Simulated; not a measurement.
The structure in question:

```cif
data_structure
_symmetry_space_group_name_H-M 'P 1'
_symmetry_Int_Tables_number 1
_cell_length_a 3.9724
_cell_length_b 5.7811
_cell_length_c 5.8318
_cell_angle_alpha 90.000
_cell_angle_beta 90.000
_cell_angle_gamma 90.000
_cell_volume 133.93
loop_
_atom_site_label
_atom_site_type_symbol
_atom_site_fract_x
_atom_site_fract_y
_atom_site_fract_z
_atom_site_occupancy
Ba1 Ba 0.00000 0.50000 0.51160 1
Ti1 Ti 0.50000 0.50000 0.02781 1
O1 O 0.00000 0.50000 0.98729 1
O2 O 0.50000 0.25840 0.23477 1
O3 O 0.50000 0.74160 0.23477 1
Ba2 Ba 0.00000 0.00000 0.01160 1
Ti2 Ti 0.50000 0.00000 0.52781 1
O4 O 0.00000 0.00000 0.48729 1
O5 O 0.50000 0.75840 0.73477 1
O6 O 0.50000 0.24160 0.73477 1
```

Q: Describe what this structure looks like.

A: Formula: BaTiO₃. The structure has Amm2 (No. 38) symmetry and a base-centred orthorhombic lattice. The cell comprises 2 formula units: 2 Ba, 2 Ti, 6 O. Coordination numbers (contacts within bonding distance): Ba 12, Ti 6 and O 6.

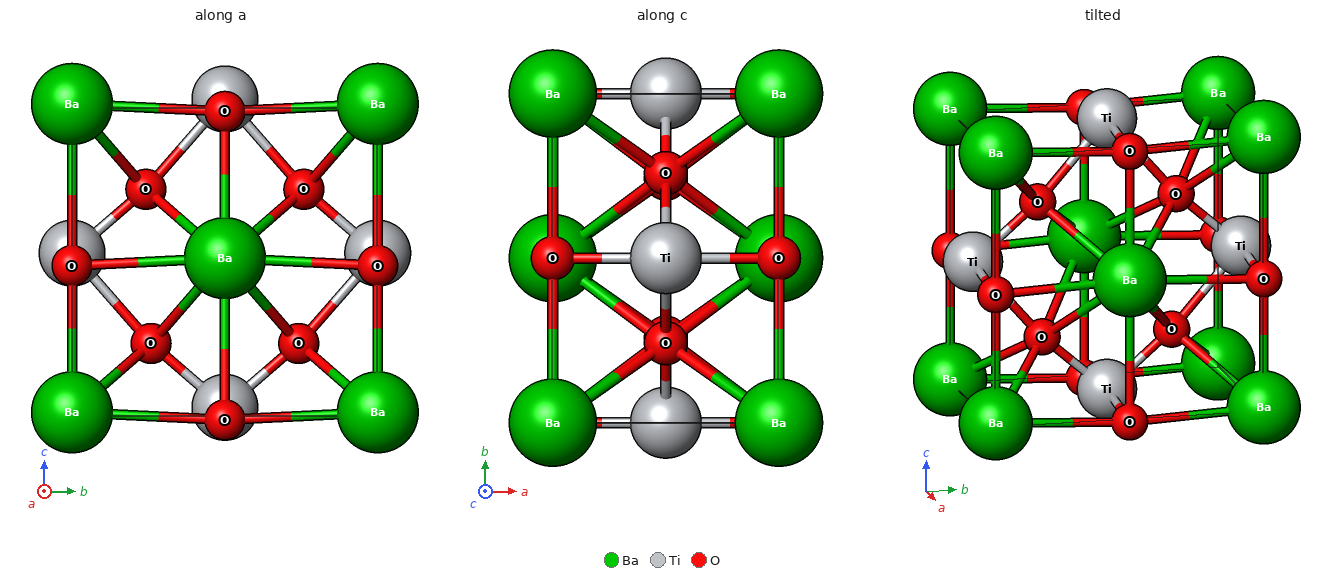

Crystal structure, ball-and-stick style, seen along the a axis, along the c axis and slightly off an axis. The parallelepiped is the conventional unit cell.

The model was built from a structure based on an entry of the Crystallography Open Database. The final geometry of a relaxation with DFT PBE, scalar-relativistic, plane waves, PAW is shown.

A run of the PBE cell relaxation behind this (5 atoms in its input) took 48 s of wall time on 2 threads of AMD EPYC 9R45 (Zen 5), with a peak memory of 0.58 GiB. The command was `dft run input.yaml --threads 2 --pin off --max-ram 5120MiB --backend cpu --events-out ev --progress --plain --runs-dir out`. The host was shared, and the program was a development build.
